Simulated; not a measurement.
Consider ZnIn₂S₄.

```yaml
crystal:
  lattice:
    - [3.86039, 0.00000, 0.00000]
    - [-1.93019, 3.34319, 0.00000]
    - [0.00000, 0.00000, 24.74658]
  atoms:
    - { symbol: In, position: [0.33333, 0.66667, 0.09487] }
    - { symbol: In, position: [0.66667, 0.33333, 0.59487] }
    - { symbol: Zn, position: [0.00000, 0.00000, 0.41227] }
    - { symbol: Zn, position: [0.00000, 0.00000, 0.91227] }
    - { symbol: In, position: [0.66667, 0.33333, 0.25631] }
    - { symbol: In, position: [0.33333, 0.66667, 0.75631] }
    - { symbol: S, position: [0.66667, 0.33333, 0.43475] }
    - { symbol: S, position: [0.33333, 0.66667, 0.93475] }
    - { symbol: S, position: [0.00000, 0.00000, 0.05033] }
    - { symbol: S, position: [0.00000, 0.00000, 0.55033] }
    - { symbol: S, position: [0.33333, 0.66667, 0.19402] }
    - { symbol: S, position: [0.66667, 0.33333, 0.69402] }
    - { symbol: S, position: [0.00000, 0.00000, 0.30796] }
    - { symbol: S, position: [0.00000, 0.00000, 0.80796] }
```

Space group P6₃mc; computed pressure about 2 GPa in this cell.

Method: DFT, PAW plane waves, PBE.

Question: Predict the valence pseudo-density and electron localisation function between the atoms.

Answer: Zn–S (2.30 Å): ρ at the midpoint is about 0.55 e/Å³; the ELF peaks at about 0.90 in the valence shell of S, 0.8 Å from its nucleus, and is about 0.55 at the midpoint.
In–S (2.45 Å): ρ at the midpoint is about 0.5 e/Å³; the ELF peaks at about 0.85 in the valence shell of S, 0.9 Å from its nucleus, and is about 0.45 at the midpoint.
In–S (2.57 Å): the density is about 0.41 e/Å³ at the midpoint; the ELF peaks at about 0.90 in the valence shell of S, 0.8 Å from its nucleus, and is about 0.45 at the midpoint.
Zn–S (2.58 Å): the density is about 0.3 e/Å³ at the midpoint; the ELF peaks at about 0.90 in the valence shell of S, 0.9 Å from its nucleus, and drops to about 0.15 between the two atoms.

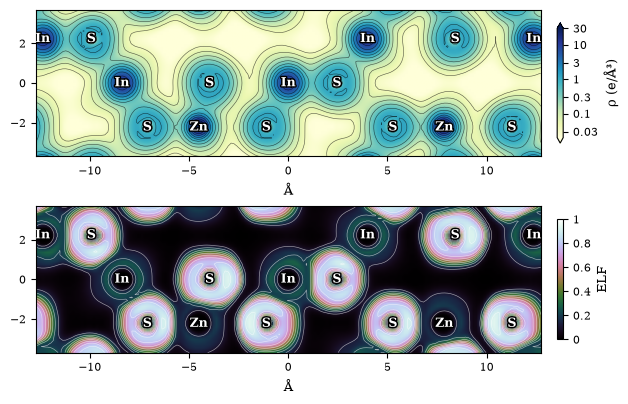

Computed valence pseudo-density and electron localisation function on the (110) plane of the conventional cell, in this order. 

The density is the valence pseudo-density of a PAW calculation; it isn't the true density close to the nuclei.

Cost: the run behind this (14 atoms in its input) needed 5.3 min on 2 threads of Arm Neoverse V2. Launch command: `dft run input.yaml --threads 2 --pin off --max-ram 3584MiB --backend cpu --events-out ev --progress --plain --runs-dir out`. The host was shared, and the program was a development build.
